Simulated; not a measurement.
# Au: other elements on the same sites, part 3 of 4

The structure type of Au is kept and its elements are changed: Au → Pt; Au → Hg. Wanted are volume, gap and formation energy of each.

DFT PBE, scalar-relativistic, plane waves, PAW. The steps go on from the part before.

## (6) The relaxation (Hg)

File input.yaml:

```yaml
crystal:
  lattice:
    - [0.0, 2.4699842958, 2.4699842958]
    - [2.4699842958, 0.0, 2.4699842958]
    - [2.4699842958, 2.4699842958, 0.0]
  atoms:
    - { symbol: Hg, position: [0.0, 0.0, 0.0] }
basis:
  ecutwfc: 420
kpoints:
  mp_grid: { grid: [14, 14, 14] }
hamiltonian:
  xc: pbe
scf:
  occupations: { method: gaussian, width: 0.1 }
output:
  forces: true
  stress: true
  eigenvalues: true
  write_density: true
  write_potential: true
  elf: true
  volumetric_format: npy
relax:
  adjacent_minimum: "off"
  f_tol: 0.01
  max_steps: 60
  cell: { stress_tol: 0.1 }
```

Launch:

```sh
$ dft run input.yaml --threads 1 --pin off --max-ram 2560MiB --backend cpu --events-out ev --progress --plain --runs-dir out
```

The log of the run:

```text
Warning: RAYON_NUM_THREADS=1 ignored (pool sized by the plan → 1); use --threads N
Engine: dft, x86_64-unknown-linux-gnu
Pseudopotentials: kind: paw
Pseudopotential: Hg, paw, valence charge 20, recommended cutoff 420 eV (normal), Hg.paw
Functional definition: PBE
  parameter kappa = 0.804
  parameter beta = 0.06672455060314922
  exchange = pbe_x(kappa = kappa, mu = beta*pi^2/3)
  correlation = pbe_c(beta = beta)
Crystal: 1 atoms, lattice volume = 30.138 Å³
Basis set: ecut = 420 eV, 609 PW (Γ), exchange–correlation on 48×48×48 points (8 copies of the dense FFT grid, shifted against one another)
Bands: 14, of which v1, the nominal top of the filled ones, is band 10 counted from 1 (9 counted from 0)
Symmetry: 48 space group operations
Space group: Fm-3m (ITA 225), of the structure as read, at distance tolerance 3.1e-5 Å
k-points: 104 of 2744
Non-local potential: Hg, projectors of the file, l = 0: 3, l = 1: 2, l = 2: 2, l = 3: 1
PAW form: soft (Blöchl's): semilocal exchange-correlation on the pseudo side does not see the compensation charge
PAW one-centre angular grid: Hg, 590 points (default); XC on 64 Gauss nodes
Initial density: superposition of atomic densities (neutral atoms: chi_scale 0, normalization atom), corrected by the library's trained network
Initial wavefunctions: pseudopotential atomic-orbital guess
Functional: x = pbe(κ = 0.804, μ = 0.2195149727645171), c = pbe(β = 0.06672455060314922)
SCF iter   1: F=—  HF=-13813.442403 eV  |F-HF|=—  |Δ(HF+E_count)|=         —  Δρ=2.02e-3  dr2=1.30e-3  ethr=1.77e-3  ⟨swp⟩=5.3  Hψ=7562  notcnv=0
preconditioner: auto → none  [insulator: Δε(μ)=0.105 eV  Ē_g=13.295 eV  σ=0.100 eV  W_gap=0.54  n_scr=14 (ndim 8)  ℏωp=23.4 eV  f_vac=0.013  D(μ)=0.22/eV (n_scr^D=0)  ε∞_Penn≈4.1]
SCF iter   2: F=—  HF=-13813.442760 eV  |F-HF|=—  |Δ(HF+E_count)|=   3.57e-4  Δρ=1.01e-3  dr2=1.68e-4  ethr=6.52e-6  ⟨swp⟩=2.4  Hψ=2902  notcnv=0
SCF iter   3: F=—  HF=-13813.442838 eV  |F-HF|=—  |Δ(HF+E_count)|=   7.75e-5  Δρ=4.08e-4  dr2=5.10e-5  ethr=8.42e-7  ⟨swp⟩=2.1  Hψ=2279  notcnv=0
SCF iter   4: F=—  HF=-13813.442845 eV  |F-HF|=—  |Δ(HF+E_count)|=   7.81e-6  Δρ=4.63e-5  dr2=2.53e-7  ethr=2.55e-7  ⟨swp⟩=2.0  Hψ=2082  notcnv=0
iter 5 did not close the SCF: its close was put off for the readings that it lacked (scf_convergence_deferred on its scf_iter line)
SCF iter   5: F=-13813.442846 eV  HF=-13813.442846 eV  |F-HF|=3.78e-10  |Δ(HF+E_count)|=   3.75e-7  Δρ=2.30e-6  dr2=2.06e-9  ethr=1.27e-9  ⟨swp⟩=2.0  Hψ=2051  notcnv=0
SCF iter   6: F=-13813.442846 eV  HF=-13813.442846 eV  |F-HF|=5.46e-12  |Δ(HF+E_count)|=  7.37e-10  Δρ=5.01e-7  dr2=5.75e-11  ethr=1.03e-11  ⟨swp⟩=4.0  Hψ=7062  notcnv=0
SCF 1 converged in 6 iterations: F = -13813.442846 eV  dr2 = 5.75e-11
relax step   1: F+E_penalty+E_count = -13813.44284587 eV  Δ(F+E_penalty+E_count) = +0.000e0 eV  max|allowed force component| = 0.000e0 eV/Å  Δτ_max = 0.0000 Å  P = +0.467 GPa  Ω = 30.138 Å³  (6 SCF iters, dr2 threshold 1.00e-7 eV, accepted)
Crystal: 1 atoms, lattice volume = 30.459 Å³
Initial density: handed on by an earlier stage of this run
Initial wavefunctions: those handed on with the density
iter 1 solved again at ethr=1.03e-7 eV; its pass at ethr=3.10e-3 eV (dr2=2.06e-5 eV) is discarded
SCF iter   1: F=—  HF=-13813.443661 eV  |F-HF|=—  |Δ(HF+E_count)|=         —  Δρ=3.73e-4  dr2=5.88e-5  ethr=1.03e-7  ⟨swp⟩=3.0  Hψ=9887  notcnv=0
eigensolver tolerance schedule calibrated: the retry pair's looser diagonalisation under-reported the residual by θ = 0.65 (0.15/decade); ethr = c·dr2/N_el runs at the constant in force after the calibration composes with the one it found (an armed cap, an earlier calibration), c = 4.7e-2
preconditioner: auto → none  [insulator: Δε(μ)=0.166 eV  Ē_g=13.225 eV  σ=0.100 eV  W_gap=0.75  n_scr=14 (ndim 8)  ℏωp=23.3 eV  f_vac=0.021  D(μ)=0.14/eV (n_scr^D=0)  ε∞_Penn≈4.1]
SCF iter   2: F=—  HF=-13813.443650 eV  |F-HF|=—  |Δ(HF+E_count)|=   1.14e-5  Δρ=1.62e-4  dr2=3.91e-6  ethr=1.03e-7  ⟨swp⟩=2.9  Hψ=2406  notcnv=0
SCF iter   3: F=—  HF=-13813.443649 eV  |F-HF|=—  |Δ(HF+E_count)|=   2.24e-7  Δρ=6.36e-5  dr2=9.30e-7  ethr=9.28e-9  ⟨swp⟩=2.0  Hψ=2393  notcnv=0
SCF iter   4: F=-13813.443650 eV  HF=-13813.443650 eV  |F-HF|=1.72e-8  |Δ(HF+E_count)|=   2.97e-7  Δρ=1.19e-5  dr2=2.70e-8  ethr=2.37e-10  ⟨swp⟩=5.0  Hψ=7928  notcnv=0
SCF 2 converged in 4 iterations: F = -13813.443650 eV  dr2 = 2.70e-8
relax step   2: F+E_penalty+E_count = -13813.44364973 eV  Δ(F+E_penalty+E_count) = -8.039e-4 eV  max|allowed force component| = 0.000e0 eV/Å  Δτ_max = 0.0000 Å  P = +0.420 GPa  Ω = 30.459 Å³  energy of the carried Pulay correction = -9.082e-5 eV  (4 SCF iters, dr2 threshold 1.00e-7 eV, accepted)
Crystal: 1 atoms, lattice volume = 33.684 Å³
Basis set: ecut = 420 eV, 645 PW (Γ), exchange–correlation on 48×48×48 points (8 copies of the dense FFT grid, shifted against one another)
iter 1 solved again at ethr=1.35e-5 eV; its pass at ethr=3.10e-3 eV (dr2=2.69e-3 eV) is discarded
SCF iter   1: F=—  HF=-13813.445204 eV  |F-HF|=—  |Δ(HF+E_count)|=         —  Δρ=2.57e-3  dr2=3.30e-3  ethr=1.35e-5  ⟨swp⟩=2.1  Hψ=10375  notcnv=0
preconditioner: auto → none  [insulator: Δε(μ)=0.482 eV  Ē_g=12.735 eV  σ=0.100 eV  W_gap=1.00  n_scr=14 (ndim 8)  ℏωp=22.2 eV  f_vac=0.040  D(μ)=0.00/eV (n_scr^D=0)  ε∞_Penn≈4.0]
SCF iter   2: F=—  HF=-13813.444512 eV  |F-HF|=—  |Δ(HF+E_count)|=   6.91e-4  Δρ=1.12e-3  dr2=2.23e-4  ethr=1.35e-5  ⟨swp⟩=2.0  Hψ=2080  notcnv=0
SCF iter   3: F=—  HF=-13813.444499 eV  |F-HF|=—  |Δ(HF+E_count)|=   1.35e-5  Δρ=4.20e-4  dr2=4.96e-5  ethr=1.12e-6  ⟨swp⟩=2.0  Hψ=2346  notcnv=0
SCF iter   4: F=—  HF=-13813.444520 eV  |F-HF|=—  |Δ(HF+E_count)|=   2.19e-5  Δρ=1.82e-4  dr2=9.83e-6  ethr=2.48e-7  ⟨swp⟩=1.7  Hψ=1564  notcnv=0
SCF iter   5: F=—  HF=-13813.444524 eV  |F-HF|=—  |Δ(HF+E_count)|=   3.59e-6  Δρ=4.16e-5  dr2=4.27e-7  ethr=4.91e-8  ⟨swp⟩=2.9  Hψ=2073  notcnv=0
SCF iter   6: F=-13813.444524 eV  HF=-13813.444524 eV  |F-HF|=1.29e-9  |Δ(HF+E_count)|=   1.83e-7  Δρ=4.56e-6  dr2=5.60e-9  ethr=5.00e-10  ⟨swp⟩=8.9  Hψ=9619  notcnv=0
SCF 3 converged in 6 iterations: F = -13813.444524 eV  dr2 = 5.60e-9
relax step   3: F+E_penalty+E_count = -13813.44452423 eV  Δ(F+E_penalty+E_count) = -8.745e-4 eV  max|allowed force component| = 0.000e0 eV/Å  Δτ_max = 0.0000 Å  P = -0.201 GPa  Ω = 33.684 Å³  energy of the carried Pulay correction = -9.218e-4 eV  (6 SCF iters, dr2 threshold 1.00e-7 eV, accepted)
Crystal: 1 atoms, lattice volume = 32.569 Å³
iter 1 solved again at ethr=1.37e-6 eV; its pass at ethr=3.10e-3 eV (dr2=2.75e-4 eV) is discarded
SCF iter   1: F=—  HF=-13813.445621 eV  |F-HF|=—  |Δ(HF+E_count)|=         —  Δρ=7.44e-4  dr2=2.65e-4  ethr=1.37e-6  ⟨swp⟩=1.9  Hψ=9862  notcnv=0
preconditioner: auto → none  [insulator: Δε(μ)=0.264 eV  Ē_g=12.847 eV  σ=0.100 eV  W_gap=0.91  n_scr=14 (ndim 8)  ℏωp=22.5 eV  f_vac=0.037  D(μ)=0.02/eV (n_scr^D=0)  ε∞_Penn≈4.1]
SCF iter   2: F=—  HF=-13813.445566 eV  |F-HF|=—  |Δ(HF+E_count)|=   5.47e-5  Δρ=3.18e-4  dr2=1.68e-5  ethr=1.33e-6  ⟨swp⟩=2.0  Hψ=2080  notcnv=0
SCF iter   3: F=—  HF=-13813.445560 eV  |F-HF|=—  |Δ(HF+E_count)|=   5.82e-6  Δρ=1.17e-4  dr2=3.64e-6  ethr=8.41e-8  ⟨swp⟩=2.0  Hψ=2328  notcnv=0
SCF iter   4: F=—  HF=-13813.445562 eV  |F-HF|=—  |Δ(HF+E_count)|=   1.16e-6  Δρ=5.10e-5  dr2=7.28e-7  ethr=1.82e-8  ⟨swp⟩=1.4  Hψ=1543  notcnv=0
SCF iter   5: F=-13813.445562 eV  HF=-13813.445562 eV  |F-HF|=9.37e-9  |Δ(HF+E_count)|=   2.26e-7  Δρ=1.16e-5  dr2=3.10e-8  ethr=5.00e-10  ⟨swp⟩=5.1  Hψ=7802  notcnv=0
SCF 4 converged in 5 iterations: F = -13813.445562 eV  dr2 = 3.10e-8
relax step   4: F+E_penalty+E_count = -13813.44556187 eV  Δ(F+E_penalty+E_count) = -1.038e-3 eV  max|allowed force component| = 0.000e0 eV/Å  Δτ_max = 0.0000 Å  P = -0.013 GPa  Ω = 32.569 Å³  energy of the carried Pulay correction = -6.499e-4 eV  (5 SCF iters, dr2 threshold 1.00e-7 eV, accepted)
Initial wavefunctions: pseudopotential atomic-orbital guess (no wavefunctions were taken with the density)
iter 1 solved again at ethr=1.44e-8 eV; its pass at ethr=3.10e-3 eV (dr2=2.88e-6 eV) is discarded
SCF iter   1: F=—  HF=-13813.445661 eV  |F-HF|=—  |Δ(HF+E_count)|=         —  Δρ=3.22e-4  dr2=2.19e-6  ethr=1.44e-8  ⟨swp⟩=3.3  Hψ=11828  notcnv=0
preconditioner: auto → none  [insulator: Δε(μ)=0.269 eV  Ē_g=12.860 eV  σ=0.100 eV  W_gap=0.91  n_scr=14 (ndim 8)  ℏωp=22.5 eV  f_vac=0.037  D(μ)=0.02/eV (n_scr^D=0)  ε∞_Penn≈4.1]
SCF iter   2: F=—  HF=-13813.445989 eV  |F-HF|=—  |Δ(HF+E_count)|=   3.29e-4  Δρ=1.58e-4  dr2=4.53e-7  ethr=1.09e-8  ⟨swp⟩=2.6  Hψ=2321  notcnv=0
SCF iter   3: F=—  HF=-13813.446097 eV  |F-HF|=—  |Δ(HF+E_count)|=   1.08e-4  Δρ=2.65e-5  dr2=6.27e-8  ethr=2.26e-9  ⟨swp⟩=2.1  Hψ=2020  notcnv=0
SCF iter   4: F=—  HF=-13813.446099 eV  |F-HF|=—  |Δ(HF+E_count)|=   2.42e-6  Δρ=4.51e-6  dr2=1.38e-9  ethr=3.13e-10  ⟨swp⟩=2.0  Hψ=2080  notcnv=0
SCF iter   5: F=—  HF=-13813.446099 eV  |F-HF|=—  |Δ(HF+E_count)|=   5.83e-8  Δρ=4.06e-7  dr2=4.66e-11  ethr=6.89e-12  ⟨swp⟩=2.0  Hψ=2429  notcnv=0
SCF iter   6: F=-13813.446099 eV  HF=-13813.446099 eV  |F-HF|=4.18e-11  |Δ(HF+E_count)|=  1.29e-10  Δρ=9.45e-8  dr2=1.24e-12  ethr=1.00e-12  ⟨swp⟩=5.0  Hψ=5521  notcnv=0
SCF 5 converged in 6 iterations: F = -13813.446099 eV  dr2 = 1.24e-12
relax step   5: F+E_penalty+E_count = -13813.44609947 eV  Δ(F+E_penalty+E_count) = -5.376e-4 eV  max|allowed force component| = 0.000e0 eV/Å  Δτ_max = 0.0000 Å  P = -0.030 GPa  Ω = 32.569 Å³  stress off target by 3.00e-2 GPa  SCF on the basis re-selected at this cell (its energy is not comparable with the rows above)  (6 SCF iters)
basis re-selected at this cell: Δ(F+E_penalty+E_count) = -5.376e-4 eV, ΔP = -0.017 GPa vs the last step (what re-selecting the basis moved, of the pressure what is left beyond the Pulay correction that the steps carried, after the strain that the cell walked since its last selection, with what the two solves' SCF thresholds leave and, on support functions, any second-order correction that the steps lacked; it is no measure of the basis error at this ecutwfc). This SCF's stress stands 3.00e-2 GPa from its target on what of the cell is left free (relax.cell.stress_tol is 1.00e-1 GPa) and its largest allowed force component is 0.00e0 eV/Å (relax.f_tol is 1.00e-2 eV/Å): within both
SCF converged after 6 iterations
Free energy (F): -13813.446099 eV
Harris-Foulkes:  -13813.446099 eV  (|F-HF|=4.18e-11)
Internal energy: -13813.446022 eV  (E = F + TS)
E sigma→0 (E₀):  -13813.446061 eV
Entropy (-TS):   -0.000078 eV (-0.078 meV/atom)
Fermi energy:    8.933855 eV
--- Per-component energies (eV) ---
  E_band       = -481.748848
  E_kinetic    = 604.964948
  E_local      = -2988.206421  (includes V_loc(G=0)·N_el)
  E_nonlocal   = 72.909038
  E_hartree    = 1267.744918
  E_xc         = -220.172332
  E_vxc        = -261.760813  (∫ρ·V_xc dr)
  E_paw        = -9946.004846  (= ΣΔE_a)
  E_vpaw       = -445.146414  (= ΣTr[D̂ρ^β])
  E_aug_tail   = 0.000927  (compensation charges beyond the density's cutoff)
  E_ewald      = -2604.682255
  E_smearing   = -0.000078  (= −TS)
  E_closure    = 0.000000  (closes the sum)
  Σ components = -13813.446099   (vs F -13813.446099, Δ=0.00e0)
--- Forces (eV/Å), atoms counted from 1 ---
  atom   1  Hg    -0.00000000     0.00000000     0.00000000
  max |Σ_I F_I| component: 3.29e-32 eV/Å
--- Stress (GPa, compression-positive) ---
       -0.029994       0.000000       0.000000
        0.000000      -0.029994       0.000000
        0.000000       0.000000      -0.029994
  P = ⅓ Tr σ = -0.0300 GPa (-0.300 kbar)
--- Band table (eV; the first three rows and the last of 104) ---
  k-point 0: bands = ["-104.7169", "-53.1624", "-53.1624", "-53.1624", "2.6190", "3.2023", "3.2023", "3.2023", "3.5198", "3.5198", "21.2304", "21.2304", "21.2304", "21.8306"]
  k-point 1: bands = ["-104.7169", "-53.1628", "-53.1625", "-53.1625", "2.7158", "3.1991", "3.2177", "3.2177", "3.5166", "3.5166", "20.0457", "21.1304", "21.1304", "21.8004"]
  k-point 2: bands = ["-104.7169", "-53.1638", "-53.1627", "-53.1627", "2.9295", "3.2527", "3.2527", "3.2694", "3.5168", "3.5168", "17.9195", "20.8592", "20.8592", "21.7941"]
  k-point 103: bands = ["-104.7167", "-53.1680", "-53.1671", "-53.1655", "3.0560", "3.1175", "3.3536", "3.5817", "3.8716", "8.7572", "11.7070", "12.7712", "13.9080", "23.4759"]
--- Relaxed structure (4 steps of the walk, 4 accepted, 1 SCFs on fresh bases) ---
  F+E_penalty+E_count = -13813.44609947 eV   max|allowed force component| = 0.000e0 eV/Å   (the final SCF, on the basis selected at the relaxed cell)
  cell:  # Å, volume = 32.5687 Å³
    - [1.948979802582563e-33, 2.5346810847535735, 2.5346810847535735]
    - [2.5346810847535735, 1.6419836376006038e-32, 2.5346810847535735]
    - [2.5346810847535735, 2.5346810847535735, 1.273843008223905e-34]
  atoms:
    - { symbol: Hg, position: [0.0, 0.0, 0.0] }
```

It took 8.4 s on 1 thread of Intel Xeon Platinum 8488C (Sapphire Rapids), shared host; peak memory 0.42 GiB.

Relaxation path:

| step | energy from step 1 (eV/cell) | largest force component (eV/Å) | pressure (GPa) | volume (Å³) |
| --- | --- | --- | --- | --- |
| 1 | 0.0000 | 0.0000 | 0.47 | 30.14 |
| 2 | -0.0008 | 0.0000 | 0.42 | 30.46 |
| 3 | -0.0017 | 0.0000 | -0.20 | 33.68 |
| 4 | -0.0027 | 0.0000 | -0.01 | 32.57 |
| 5 | -0.0033 | 0.0000 | -0.03 | 32.57 |

Step 1 is the start. Step 5 repeats the geometry before it on a plane-wave basis chosen anew for that cell, so its energy need not be comparable with the rows above.

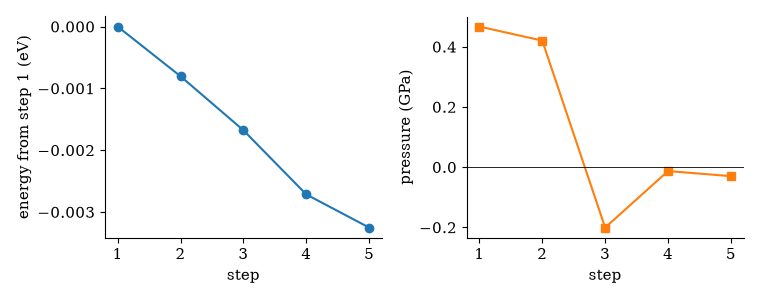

Energy and pressure along the relaxation.

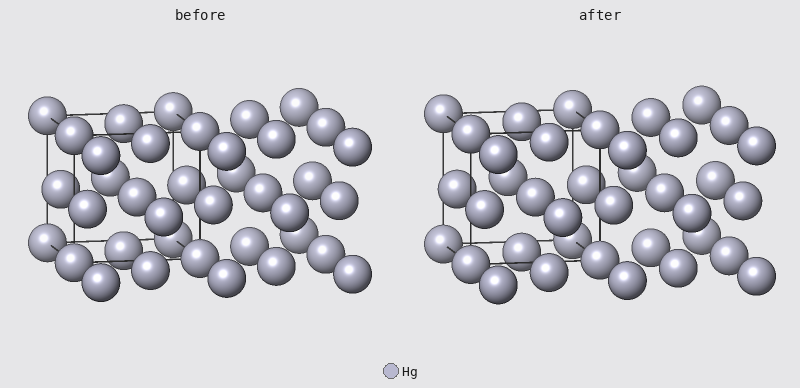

The structure before (left) and after (right) the relaxation, drawn at the same scale. The change is too small to see at this scale.

Lengths and angles in the start's conventional setting:

|  | before | after | change |
| --- | --- | --- | --- |
| a (Å) | 4.940 | 5.069 | +2.6 % |
| b (Å) | 4.940 | 5.069 | +2.6 % |
| c (Å) | 4.940 | 5.069 | +2.6 % |
| volume (Å³/atom) | 30.14 | 32.57 | +8.1 % |
| shortest distance (Å) | 3.493 | 3.585 | +2.6 % |
| space group (0.01 Å) | Fm-3m | Fm-3m | same |

Forces and stress were held to the start's 48 operations: a distortion of lower symmetry was not tested.

Axes a, b and c in the maps are those of this run's conventional cell (a, b, c = 5.069, 5.069, 5.069 Å).

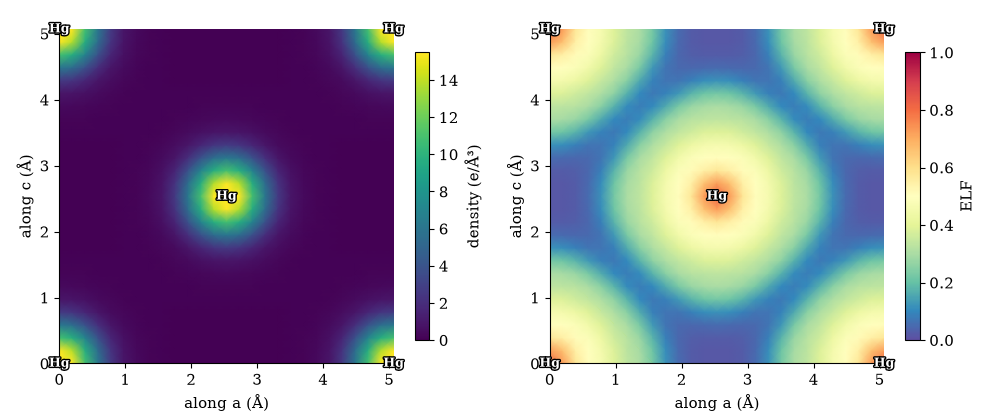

Density (left) and ELF (right) in a lattice plane of the grid's cell (edges 5.07 and 5.07 Å, at 0.000 of the third edge), which holds Hg. Only atoms in the plane are labelled; the density scale stops at 15.48 e/Å³. Both are smooth fields of the valence electrons: close to the nuclei they are not physical.

[end of part 3 of 4]
